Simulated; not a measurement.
# InRh (Pm-3m): notebook

The runs below take InRh through relaxation of cell and atoms, with PBEsol.

Program: an electronic-structure code. These are calculated values, not measurements. Logs are shortened: lines on timing, memory, paths and dates and some standing lists are left out, and cuts for length are marked.

### Step 1. The structure

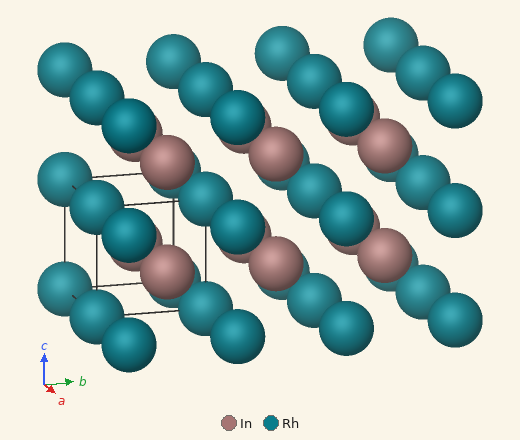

The structure, seen slightly off an axis (indium brown, rhodium blue).

### Step 2. Relaxation of cell and atoms, PBEsol, target pressure 10 GPa, at which the enthalpy is minimised

input.yaml

```yaml
crystal:
  lattice:
    - [3.196, 0.0, 0.0]
    - [0.0, 3.196, 0.0]
    - [0.0, 0.0, 3.196]
  atoms:
    - { symbol: In, position: [0.5, 0.5, 0.5] }
    - { symbol: Rh, position: [0.0, 0.0, 0.0] }
kpoints:
  mp_grid: { grid: [8, 8, 8] }
scf:
  occupations: { method: fermi_dirac, width: 0.05 }
hamiltonian:
  xc: pbesol
  pseudopotentials: { kind: all_electron, lapw: { basis_error: 0.001 } }
output:
  forces: true
  stress: true
relax:
  f_tol: 0.02
  max_steps: 60
  cell: { p_target: 10 }
```

Potentials or basis: all-electron LAPW, scalar-relativistic.

Command:

```sh
$ dft run input.yaml --threads 1 --pin off --max-ram 3072MiB --backend cpu --events-out ev --progress --plain --runs-dir out
```

The program printed:

```text
Warning: RAYON_NUM_THREADS=1 ignored (pool sized by the plan → 1); use --threads N
The last accepted step is kept in <dir> (removed where the run ends without a failure and the disk answers)
LAPW: plane waves up to 8.598 Å⁻¹, error target 1.0e-3 eV per atom; small_component_spin mean_spin; Rh in spheres of 1.334 Å, 27 of its electrons in bands, Dirac shells []; In in spheres of 1.351 Å, 21 of its electrons in bands, Dirac shells [] (how accurate: hamiltonian.pseudopotentials.lapw.basis_error, Limitations)
Engine: dft, x86_64-unknown-linux-gnu
Pseudopotentials: kind: all_electron
Pseudopotential: In, LAPW, valence charge 21, lapw/all_electron/scalar/gaussian/In, Koelling and Harmon's equation, gaussian nucleus
Pseudopotential: Rh, LAPW, valence charge 27, lapw/all_electron/scalar/gaussian/Rh, Koelling and Harmon's equation, gaussian nucleus
Functional definition: PBEsol
  exchange = pbesol_x
  correlation = pbesol_c
Crystal: 2 atoms, lattice volume = 32.645 Å³
Basis set: ecut = 281.6293426053285 eV, 365 PW (Γ), exchange–correlation at level 2
Bands: 29, of which v1, the nominal top of the filled ones, is band 24 counted from 1 (23 counted from 0)
Symmetry: 48 space group operations
Space group: Pm-3m (ITA 221), of the structure as read, at distance tolerance 3.2e-5 Å
k-points: 35 of 512
Non-local potential: In, projectors of the file, none
Non-local potential: Rh, projectors of the file, none
Initial density: superposition of atomic densities (chi_scale 0.1, normalization cell, long waves kept (reshape's long-wave potential 0.00 eV rms))
Initial wavefunctions: plane waves of lowest kinetic energy (no species holds an atomic orbital)
Functional: x = pbesol(κ = 0.804, μ = 0.12345679012345678), c = pbesol(β = 0.046)
iter 1 solved again at ethr=3.11e-4 eV; its pass at ethr=1.00e-1 eV (dr2=1.49e-1 eV) is discarded
SCF iter   1: F=—  HF=-290097.885609 eV  |F-HF|=—  |Δ(HF+E_count)|=         —  Δρ=2.44e-2  dr2=1.50e-1  ethr=3.11e-4  ⟨swp⟩=2.9  Hψ=6825  notcnv=0
preconditioner: auto → Kerker (q_TF=auto, 2.909 Å⁻¹)  [metal: Δε(μ)=0.052 eV  Ē_g=14.363 eV  σ=0.050 eV  W_gap=0.25  n_scr=18 (ndim 8)  ℏωp=30.5 eV  f_vac=0.000  D(μ)=1.47/eV (n_scr^D=18)]
SCF iter   2: F=—  HF=-290097.706480 eV  |F-HF|=—  |Δ(HF+E_count)|=   1.79e-1  Δρ=1.87e-2  dr2=2.28e-1  ethr=3.11e-4  ⟨swp⟩=2.0  Hψ=3078  notcnv=0
SCF iter   3: F=—  HF=-290097.627839 eV  |F-HF|=—  |Δ(HF+E_count)|=   7.86e-2  Δρ=1.15e-2  dr2=5.52e-2  ethr=3.11e-4  ⟨swp⟩=2.0  Hψ=3044  notcnv=0
SCF iter   4: F=—  HF=-290097.611946 eV  |F-HF|=—  |Δ(HF+E_count)|=   1.59e-2  Δρ=7.66e-3  dr2=3.47e-2  ethr=1.15e-4  ⟨swp⟩=2.0  Hψ=2816  notcnv=0
SCF iter   5: F=—  HF=-290097.602668 eV  |F-HF|=—  |Δ(HF+E_count)|=         —  Δρ=3.01e-3  dr2=5.05e-3  ethr=7.23e-5  ⟨swp⟩=2.0  Hψ=2876  notcnv=0
the basis was enlarged: its passes take 50.9 KiB over the memory plan, 1 of 1 planned eigensolver slots
iter 6 solved again at ethr=2.04e-7 eV; its pass at ethr=1.05e-5 eV (dr2=9.78e-5 eV) is discarded
SCF iter   6: F=—  HF=-290097.602140 eV  |F-HF|=—  |Δ(HF+E_count)|=   5.28e-4  Δρ=5.40e-4  dr2=9.76e-5  ethr=2.04e-7  ⟨swp⟩=2.0  Hψ=4993  notcnv=0
SCF iter   7: F=—  HF=-290097.602144 eV  |F-HF|=—  |Δ(HF+E_count)|=   4.51e-6  Δρ=2.54e-4  dr2=2.47e-5  ethr=2.03e-7  ⟨swp⟩=2.0  Hψ=2916  notcnv=0
SCF iter   8: F=—  HF=-290097.602138 eV  |F-HF|=—  |Δ(HF+E_count)|=   6.06e-6  Δρ=3.97e-5  dr2=5.47e-7  ethr=5.15e-8  ⟨swp⟩=2.0  Hψ=2916  notcnv=0
SCF iter   9: F=-290097.602138 eV  HF=-290097.602138 eV  |F-HF|=1.96e-8  |Δ(HF+E_count)|=   1.47e-8  Δρ=1.41e-5  dr2=6.67e-8  ethr=1.14e-9  ⟨swp⟩=2.0  Hψ=2916  notcnv=0
SCF 1 converged in 9 iterations: F = -290097.602138 eV  dr2 = 6.67e-8
relax step   1: F+E_penalty+E_count = -290097.60213797 eV  Δ(F+E_penalty+E_count) = +0.000e0 eV  max|allowed force component| = 1.709e-30 eV/Å  Δτ_max = 0.0000 Å  P = -1.134 GPa  Ω = 32.645 Å³  (9 SCF iters, accepted)
Crystal: 2 atoms, lattice volume = 28.100 Å³
Basis set: ecut = 311.23509468213064 eV, 365 PW (Γ), exchange–correlation at level 2
Initial density: handed on by an earlier stage of this run
Initial wavefunctions: those handed on with the density
iter 1 solved again at ethr=7.58e-8 eV; its pass at ethr=1.00e-1 eV (dr2=3.64e-5 eV) is discarded
SCF iter   1: F=—  HF=-290097.183687 eV  |F-HF|=—  |Δ(HF+E_count)|=         —  Δρ=4.58e-4  dr2=5.76e-5  ethr=7.58e-8  ⟨swp⟩=5.8  Hψ=6699  notcnv=0
preconditioner: auto → Kerker (q_TF=auto, 2.983 Å⁻¹)  [metal: Δε(μ)=0.074 eV  Ē_g=16.104 eV  σ=0.050 eV  W_gap=0.35  n_scr=18 (ndim 8)  ℏωp=32.9 eV  f_vac=0.000  D(μ)=1.18/eV (n_scr^D=6)]
SCF iter   2: F=—  HF=-290097.183539 eV  |F-HF|=—  |Δ(HF+E_count)|=   1.48e-4  Δρ=1.31e-3  dr2=7.02e-4  ethr=7.58e-8  ⟨swp⟩=3.0  Hψ=3104  notcnv=0
SCF iter   3: F=—  HF=-290097.183297 eV  |F-HF|=—  |Δ(HF+E_count)|=   2.43e-4  Δρ=6.33e-4  dr2=1.74e-4  ethr=7.58e-8  ⟨swp⟩=2.9  Hψ=2983  notcnv=0
SCF iter   4: F=—  HF=-290097.183245 eV  |F-HF|=—  |Δ(HF+E_count)|=   5.18e-5  Δρ=1.88e-4  dr2=1.85e-5  ethr=7.58e-8  ⟨swp⟩=2.3  Hψ=2915  notcnv=0
iter 5 solved again at ethr=1.89e-9 eV; its pass at ethr=3.85e-8 eV (dr2=9.06e-7 eV) is discarded
SCF iter   5: F=—  HF=-290097.183243 eV  |F-HF|=—  |Δ(HF+E_count)|=   1.52e-6  Δρ=4.37e-5  dr2=9.05e-7  ethr=1.89e-9  ⟨swp⟩=2.0  Hψ=4973  notcnv=0
SCF iter   6: F=—  HF=-290097.183243 eV  |F-HF|=—  |Δ(HF+E_count)|=   1.67e-7  Δρ=1.91e-5  dr2=1.68e-7  ethr=1.88e-9  ⟨swp⟩=2.0  Hψ=2900  notcnv=0
SCF iter   7: F=-290097.183243 eV  HF=-290097.183243 eV  |F-HF|=3.24e-8  |Δ(HF+E_count)|=   7.63e-8  Δρ=7.03e-6  dr2=1.59e-8  ethr=3.50e-10  ⟨swp⟩=2.0  Hψ=2900  notcnv=0
SCF 2 converged in 7 iterations: F = -290097.183243 eV  dr2 = 1.59e-8
relax step   2: F+E_penalty+E_count = -290097.18324300 eV  Δ(F+E_penalty+E_count) = +4.189e-1 eV  max|allowed force component| = 3.221e-30 eV/Å  Δτ_max = 0.0000 Å  P = +35.824 GPa  Ω = 28.100 Å³  (7 SCF iters, rejected (line search))
Crystal: 2 atoms, lattice volume = 31.129 Å³
Basis set: ecut = 290.70449331961106 eV, 365 PW (Γ), exchange–correlation at level 2
iter 1 solved again at ethr=1.82e-8 eV; its pass at ethr=1.00e-1 eV (dr2=8.72e-6 eV) is discarded
SCF iter   1: F=—  HF=-290097.572331 eV  |F-HF|=—  |Δ(HF+E_count)|=         —  Δρ=1.85e-4  dr2=6.94e-6  ethr=1.82e-8  ⟨swp⟩=6.0  Hψ=6867  notcnv=0
preconditioner: auto → Kerker (q_TF=auto, 2.933 Å⁻¹)  [metal: Δε(μ)=0.056 eV  Ē_g=15.188 eV  σ=0.050 eV  W_gap=0.27  n_scr=18 (ndim 8)  ℏωp=31.2 eV  f_vac=0.000  D(μ)=1.33/eV (n_scr^D=6)]
SCF iter   2: F=—  HF=-290097.572289 eV  |F-HF|=—  |Δ(HF+E_count)|=   4.17e-5  Δρ=1.05e-3  dr2=5.17e-4  ethr=1.45e-8  ⟨swp⟩=3.0  Hψ=3324  notcnv=0
SCF iter   3: F=—  HF=-290097.572045 eV  |F-HF|=—  |Δ(HF+E_count)|=   2.45e-4  Δρ=4.35e-4  dr2=9.26e-5  ethr=1.45e-8  ⟨swp⟩=3.0  Hψ=3134  notcnv=0
SCF iter   4: F=—  HF=-290097.572020 eV  |F-HF|=—  |Δ(HF+E_count)|=   2.48e-5  Δρ=1.06e-4  dr2=6.98e-6  ethr=1.45e-8  ⟨swp⟩=3.0  Hψ=3056  notcnv=0
iter 5 solved again at ethr=9.61e-10 eV; its pass at ethr=1.45e-8 eV (dr2=4.61e-7 eV) is discarded
SCF iter   5: F=—  HF=-290097.572019 eV  |F-HF|=—  |Δ(HF+E_count)|=   4.61e-7  Δρ=2.79e-5  dr2=4.60e-7  ethr=9.61e-10  ⟨swp⟩=2.0  Hψ=4989  notcnv=0
SCF iter   6: F=—  HF=-290097.572019 eV  |F-HF|=—  |Δ(HF+E_count)|=   1.05e-7  Δρ=1.51e-5  dr2=1.33e-7  ethr=9.59e-10  ⟨swp⟩=2.0  Hψ=2913  notcnv=0
SCF iter   7: F=-290097.572019 eV  HF=-290097.572019 eV  |F-HF|=1.65e-8  |Δ(HF+E_count)|=   1.03e-7  Δρ=8.66e-6  dr2=2.76e-8  ethr=2.76e-10  ⟨swp⟩=2.0  Hψ=2913  notcnv=0
SCF 3 converged in 7 iterations: F = -290097.572019 eV  dr2 = 2.76e-8
relax step   3: F+E_penalty+E_count = -290097.57201904 eV  Δ(F+E_penalty+E_count) = +3.012e-2 eV  max|allowed force component| = 2.235e-30 eV/Å  Δτ_max = 0.0000 Å  P = +7.924 GPa  Ω = 31.129 Å³  (7 SCF iters, accepted)
Crystal: 2 atoms, lattice volume = 30.839 Å³
Basis set: ecut = 292.52341814978325 eV, 365 PW (Γ), exchange–correlation at level 2
iter 1 solved again at ethr=1.53e-8 eV; its pass at ethr=1.00e-1 eV (dr2=7.37e-6 eV) is discarded
SCF iter   1: F=—  HF=-290097.555853 eV  |F-HF|=—  |Δ(HF+E_count)|=         —  Δρ=4.58e-5  dr2=7.35e-7  ethr=1.53e-8  ⟨swp⟩=4.8  Hψ=5881  notcnv=0
preconditioner: auto → Kerker (q_TF=auto, 2.937 Å⁻¹)  [metal: Δε(μ)=0.057 eV  Ē_g=15.267 eV  σ=0.050 eV  W_gap=0.28  n_scr=18 (ndim 8)  ℏωp=31.4 eV  f_vac=0.000  D(μ)=1.32/eV (n_scr^D=6)]
SCF iter   2: F=—  HF=-290097.555852 eV  |F-HF|=—  |Δ(HF+E_count)|=   4.65e-7  Δρ=7.50e-5  dr2=2.62e-6  ethr=1.53e-9  ⟨swp⟩=2.0  Hψ=2910  notcnv=0
SCF iter   3: F=—  HF=-290097.555851 eV  |F-HF|=—  |Δ(HF+E_count)|=   7.80e-7  Δρ=2.95e-5  dr2=4.27e-7  ethr=1.53e-9  ⟨swp⟩=2.0  Hψ=2910  notcnv=0
SCF iter   4: F=—  HF=-290097.555851 eV  |F-HF|=—  |Δ(HF+E_count)|=   1.27e-7  Δρ=1.52e-5  dr2=1.31e-7  ethr=8.89e-10  ⟨swp⟩=2.0  Hψ=2910  notcnv=0
iter 5 solved again at ethr=2.65e-11 eV; its pass at ethr=2.74e-10 eV (dr2=1.27e-8 eV) is discarded
SCF iter   5: F=-290097.555851 eV  HF=-290097.555851 eV  |F-HF|=1.91e-8  |Δ(HF+E_count)|=   1.16e-8  Δρ=4.40e-6  dr2=1.27e-8  ethr=2.65e-11  ⟨swp⟩=2.0  Hψ=4985  notcnv=0
SCF 4 converged in 5 iterations: F = -290097.555851 eV  dr2 = 1.27e-8
relax step   4: F+E_penalty+E_count = -290097.55585121 eV  Δ(F+E_penalty+E_count) = +1.617e-2 eV  max|allowed force component| = 5.916e-31 eV/Å  Δτ_max = 0.0000 Å  P = +9.966 GPa  Ω = 30.839 Å³  (5 SCF iters, accepted)
iter 1 solved again at ethr=1.71e-11 eV; its pass at ethr=1.00e-1 eV (dr2=8.19e-9 eV) is discarded
SCF iter   1: F=—  HF=-290097.555852 eV  |F-HF|=—  |Δ(HF+E_count)|=         —  Δρ=3.64e-6  dr2=8.02e-9  ethr=1.71e-11  ⟨swp⟩=4.7  Hψ=5461  notcnv=0
SCF iter   2: F=-290097.555852 eV  HF=-290097.555852 eV  |F-HF|=6.98e-10  |Δ(HF+E_count)|=   7.61e-8  Δρ=1.37e-6  dr2=9.42e-10  ethr=1.67e-11  ⟨swp⟩=2.0  Hψ=2911  notcnv=0
SCF 5 converged in 2 iterations: F = -290097.555852 eV  dr2 = 9.42e-10
relax step   5: F+E_penalty+E_count = -290097.55585187 eV  Δ(F+E_penalty+E_count) = -6.598e-7 eV  max|allowed force component| = 6.574e-31 eV/Å  Δτ_max = 0.0000 Å  P = +9.966 GPa  Ω = 30.839 Å³  stress off target by 3.41e-2 GPa  SCF on the basis re-selected at this cell (its energy is not comparable with the rows above)  (2 SCF iters)
basis re-selected at this cell: Δ(F+E_penalty+E_count) = -6.598e-7 eV, ΔP = -0.000 GPa vs the last step (what re-selecting the basis moved, after the strain that the cell walked since its last selection, with what the two solves' SCF thresholds leave and, on support functions, any second-order correction that the steps lacked; it is no measure of the basis error at this ecutwfc). This SCF's stress stands 3.41e-2 GPa from its target on what of the cell is left free (relax.cell.stress_tol is 5.00e-2 GPa) and its largest allowed force component is 6.57e-31 eV/Å (relax.f_tol is 2.00e-2 eV/Å): within both
SCF converged after 2 iterations
Free energy (F): -290097.555852 eV
Harris-Foulkes:  -290097.555852 eV  (|F-HF|=6.98e-10)
Internal energy: -290097.545779 eV  (E = F + TS)
E sigma→0 (E₀):  -290097.550816 eV
Entropy (-TS):   -0.010073 eV (-5.036 meV/atom)
Fermi energy:    23.201460 eV
--- Per-component energies (eV) ---
  E_band       = -3148.674509
  E_kinetic    = 303445.091740
  E_xc         = -7999.906559
  E_electrostatic = -585542.730960  (all electrons and nuclei)
  E_smearing   = -0.010073  (= −TS)
  E_closure    = 0.000000  (closes the sum)
  E_atoms      = -290085.623554  (free atoms, spherical and without spin; not in F)
  Σ components = -290097.555852   (vs F -290097.555852, Δ=0.00e0)
  Basis errors (estimates in eV, not in F): energy 3.1e-4 per atom: plane waves 2.7e-4 (1.4e-4 summed), levels above the bands 1.8e-54, relativity 1.7e-8, radial functions 4.3e-5, core shells 7.1e-7; eigenvalues (radial functions only) 1.3e-6; not estimated: angular momenta, meshes, grids; target (lapw.basis_error) 1.0e-3; muffin-tin radii Rh 1.309 Å, In 1.326 Å
--- Forces (eV/Å), atoms counted from 1 ---
  atom   1  In     0.00000000     0.00000000     0.00000000
  atom   2  Rh     0.00000000    -0.00000000    -0.00000000
  max |Σ_I F_I| component: 1.31e-30 eV/Å
--- Stress (GPa, compression-positive) ---
        9.965856       0.000000      -0.000000
        0.000000       9.965856      -0.000000
       -0.000000      -0.000000       9.965856
  P = ⅓ Tr σ = 9.9659 GPa (99.659 kbar)
--- Relaxed structure (4 steps of the walk, 3 accepted, 1 SCFs on fresh bases) ---
  F+E_penalty+E_count = -290097.55585187 eV   max|allowed force component| = 6.574e-31 eV/Å   (the final SCF, on the basis selected at the relaxed cell)
  cell:  # Å, volume = 30.8387 Å³
    - [3.1359230807627094, 7.663596237040876e-34, 0.0]
    - [2.5679065925163143e-34, 3.1359230807627094, -6.419766481290786e-35]
    - [-1.2839532962581572e-34, -6.419766481290786e-35, 3.1359230807627094]
  atoms:
    - { symbol: In, position: [0.5, 0.5, 0.5] }
    - { symbol: Rh, position: [-8.206736865364439e-49, -5.709034341123088e-49, 1.427258585280772e-49] }
```

Run time: 91 s. Hardware: 1 thread of Intel Xeon at 2.50GHz (Skylake/Cascade Lake), shared host; peak memory 0.38 GiB.

What came out:

| Item | Value |
| --- | --- |
| Free energy | -290097.5559 eV |
| Relaxed volume | 15.42 Å³/atom |
| Relaxed cell | a = 3.136 Å, b = 3.136 Å, c = 3.136 Å, α = 90.00°, β = 90.00°, γ = 90.00° |
| Space group after relaxing | Pm-3m (No. 221) |
| Energy change on relaxing (the enthalpy is what falls) | +23.1 meV/atom |
| Ionic steps | 4 |
| Pressure after relaxing | 10.0 GPa |

Step by step:
```csv
step,energy change (eV),largest force (eV/Å),volume (Å³)
1,0.0000,0.0000,32.65
2,0.0301,0.0000,31.13
3,0.0463,0.0000,30.84
4,0.0463,0.0000,30.84
```

Final structure:
```cif
data_structure
_symmetry_space_group_name_H-M 'P 1'
_symmetry_Int_Tables_number 1
_cell_length_a 3.1359
_cell_length_b 3.1359
_cell_length_c 3.1359
_cell_angle_alpha 90.000
_cell_angle_beta 90.000
_cell_angle_gamma 90.000
_cell_volume 30.84
loop_
_atom_site_label
_atom_site_type_symbol
_atom_site_fract_x
_atom_site_fract_y
_atom_site_fract_z
_atom_site_occupancy
In1 In 0.50000 0.50000 0.50000 1
Rh1 Rh 0.00000 0.00000 0.00000 1
```

Zero-point motion and thermal expansion aren't in these numbers.

### Step 3. Relaxation of cell and atoms, PBEsol, target pressure 20 GPa, at which the enthalpy is minimised

input.yaml: that of step 2 with these lines changed.

```diff
@@ -21,2 +21,2 @@
   max_steps: 60
-  cell: { p_target: 10 }
+  cell: { p_target: 20 }
```

Potentials or basis: all-electron LAPW, scalar-relativistic.

Command:

```sh
$ dft run input.yaml --threads 1 --pin off --max-ram 3072MiB --backend cpu --events-out ev --progress --plain --runs-dir out
```

It took 86 s on 1 thread of Intel Xeon at 2.50GHz (Skylake/Cascade Lake), shared host; peak memory 0.38 GiB.

Results (log left out):

```yaml
Free_energy: -290097.4426 eV
Relaxed_volume: 14.80 Å³/atom
Relaxed_cell: a = 3.094 Å, b = 3.094 Å, c = 3.094 Å, α = 90.00°, β = 90.00°, γ = 90.00°
Space_group_after_relaxing: Pm-3m (No. 221)
Energy_change_on_relaxing_the_enthalpy_is_what_falls: +79.8 meV/atom
Ionic_steps: 5
Pressure_after_relaxing: 20.0 GPa
```

The path:
```tsv
step	energy change (eV)	largest force (eV/Å)	volume (Å³)
1	0.0000	0.0000	32.65
2	0.4189	0.0000	28.10
3	0.1278	0.0000	29.88
4	0.1596	0.0000	29.61
5	0.1596	0.0000	29.61
```

Final structure:
```xyz
2
Lattice="3.0937 0.0000 0.0000 0.0000 3.0937 0.0000 0.0000 0.0000 3.0937" Properties=species:S:1:pos:R:3 pbc="T T T"
In    1.5469    1.5469    1.5469
Rh    0.0000    0.0000    0.0000
```

### Step 4. Relaxation of cell and atoms, PBEsol, target pressure 30 GPa, at which the enthalpy is minimised

input.yaml: that of step 3 with these lines changed.

```diff
@@ -21,2 +21,2 @@
   max_steps: 60
-  cell: { p_target: 20 }
+  cell: { p_target: 30 }
```

Command:

```sh
$ dft run input.yaml --threads 1 --pin off --max-ram 3072MiB --backend cpu --events-out ev --progress --plain --runs-dir out
```

Run time: 86 s. Hardware: 1 thread of Intel Xeon at 2.50GHz (Skylake/Cascade Lake), shared host; peak memory 0.38 GiB.

Results (log left out):

```
Free energy                                            : -290097.2877 eV
Relaxed volume                                         : 14.30 Å³/atom
Relaxed cell                                           : a = 3.058 Å, b = 3.058 Å, c = 3.058 Å, α = 90.00°, β = 90.00°, γ = 90.00°
Space group after relaxing                             : Pm-3m (No. 221)
Energy change on relaxing (the enthalpy is what falls) : +157.2 meV/atom
Ionic steps                                            : 5
Pressure after relaxing                                : 30.0 GPa
```

Step by step:
```tsv
step	energy change (eV)	largest force (eV/Å)	volume (Å³)
1	0.0000	0.0000	32.65
2	0.4189	0.0000	28.10
3	0.2924	0.0000	28.73
4	0.3144	0.0000	28.61
5	0.3144	0.0000	28.61
```

Final structure:
```xyz
2
Lattice="3.0585 0.0000 0.0000 0.0000 3.0585 0.0000 0.0000 0.0000 3.0585" Properties=species:S:1:pos:R:3 pbc="T T T"
In    1.5292    1.5292    1.5292
Rh    0.0000    0.0000    0.0000
```

Zero-point motion and thermal expansion aren't in these numbers.

### Step 5. Overview

```tsv
cell	pressure (GPa)
relaxed to 10 GPa	10.0
relaxed to 20 GPa	20.0
relaxed to 30 GPa	30.0
```

Alike in all rows: task relaxation of cell and atoms; level PBEsol; potentials or basis all-electron LAPW, scalar-relativistic; no spin polarisation; k mesh 8 × 8 × 8; smearing fermi-dirac 0.05 eV; basis error allowed 0.001 eV/atom.

Compare energies only between runs with the same functional and basis.
